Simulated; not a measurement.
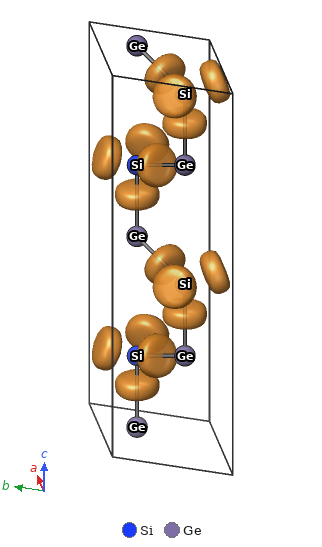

*SiGe. Isosurface of the electron localisation function at 0.75 (orange), seen at an oblique angle. Core shells and regions of very low density are left out. Sticks mark near contacts.*

Space group P6₃mc; a cell that goes back to a database of computed crystals (as listed there, or changed since), not necessarily the ambient phase.

These are results of DFT PBEsol, scalar-relativistic, plane waves, PAW, not measurements.

Core electrons are frozen (PAW), and the valence fields are smoothed inside the atomic spheres.

```
Si Ge
1.0
    -1.95223   -3.38135    0.00000
     1.95223   -3.38135    0.00000
     0.00000    0.00000   12.90157
Si Ge
4 4
Direct
  0.33333 0.33333 0.43730
  0.33333 0.33333 0.93730
  0.66667 0.66667 0.18730
  0.66667 0.66667 0.68730
  0.33333 0.33333 0.25020
  0.33333 0.33333 0.75020
  0.66667 0.66667 0.00020
  0.66667 0.66667 0.50020
```

**Describe the localisation domains.**

The surface consists of 16 regions between bonded Ge–Si atoms (shared pairs), counted in one cell of 8 atoms. Any copies at cell faces, edges or corners count once.

Values along some short contacts:
Si–Ge (2.40 Å): the ELF peaks at about 0.90 between the atoms; a shared electron pair.

**Does the calculation make it a metal, or give it a gap?**

It is gapped, with a Kohn–Sham gap of 0.35 eV at the computed k-points, an upper bound to the gap of this method.

Time and hardware: a run of the PBEsol single point behind this (8 atoms in its input) needed 14 s on 2 threads of Intel Xeon Platinum 8259CL (Skylake/Cascade Lake), with a peak memory of 0.54 GiB. Launch command: `dft run input.yaml --threads 2 --pin off --max-ram 5120MiB --backend cpu --events-out ev --progress --plain --runs-dir out`. The host was shared, and the program was a development build.
